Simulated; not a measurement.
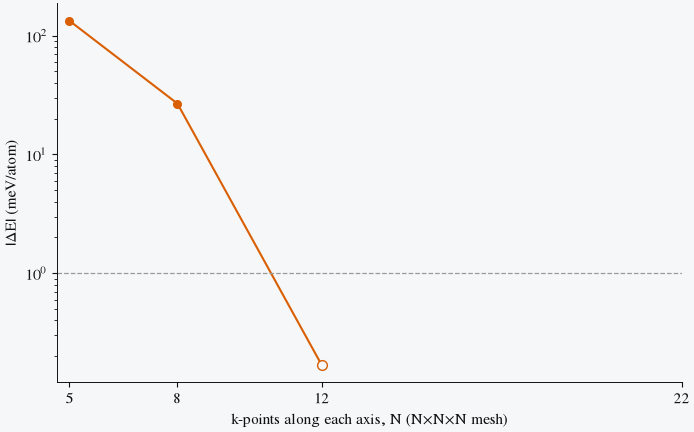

Convergence test: the k-point mesh is varied and all else is held.
System: Rh (Fm-3m, 1 atom in the cell).
Method: DFT, PBE, all-electron LAPW, scalar-relativistic; cutoff 276.81 eV, Fermi–Dirac smearing of 0.08 eV.
ΔE is the free energy less its value at the densest setting, 22×22×22.
Dashed lines or grey bands mark the tolerance: 1 meV/atom.
On logarithmic panels, open markers lie below the reference value and filled ones above.

### From which setting is the free energy converged to 1 meV/atom?

The free energy is within 1 meV/atom of the densest setting's value from 12×12×12 on. That rests on a single mesh and may be a chance crossing. It is off by 130 meV/atom at 5×5×5 and 27 meV/atom at 8×8×8.

Timing: 4 timed runs behind this needed 1.6 to 25 s of wall time each, on one thread (processor not recorded). The program was a development build.
